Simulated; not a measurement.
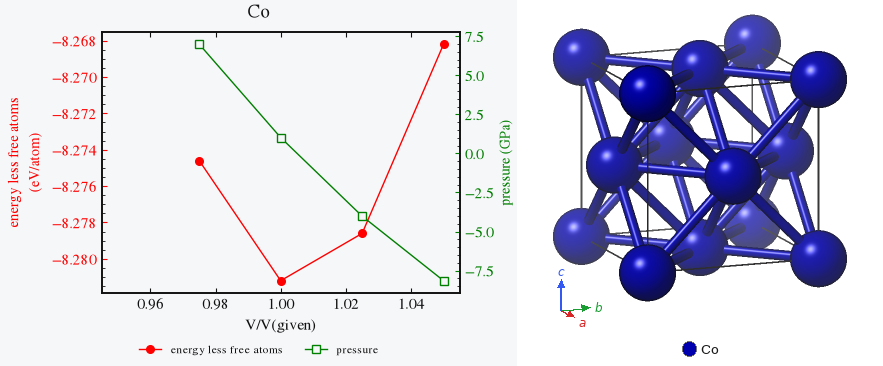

Plotted: energy less free atoms and pressure against V/V(given) for Co, space group Fm-3m (No. 225). The conventional cell is drawn beside the plot.

Cell as given: a = 2.484 Å, b = 2.484 Å, c = 2.484 Å, α = 60.00°, β = 60.00°, γ = 60.00°; 1 atom.

Calculation: periodic Kohn-Sham DFT of a crystal at fixed atoms, scaled to the stated factor times the given cell; pressure positive in compression, energy less spherical unpolarised free atoms. Level: PBE, collinear spin. The state reached is ferromagnetic.

```tsv
setting	value
method	all-electron LAPW
relativity	scalar
k mesh	18×18×18
occupations	Fermi–Dirac
smearing width	0.05 eV
basis error target	1 (meV/atom)
nucleus	Gaussian
```

V(given) is 10.84 Å³/atom.

The point at V/V(given) 0.950 is left out of the plot. What does the calculation give there?

```tsv
V/V(given)	energy less free atoms (eV/atom)	pressure (GPa)
0.950	-8.2570	13.9
```

Caveats: the moment on Co can depend on the start.

Cost: 5 timed runs behind this took 26 to 32 s of wall time each (median 27 s), on one thread of Arm Neoverse V2. Launch command: `dft run input.yaml --threads 1 --pin off --max-ram 3072MiB --backend cpu --events-out ev --progress --plain --runs-dir out`. The hosts were shared, and the program was a development build.
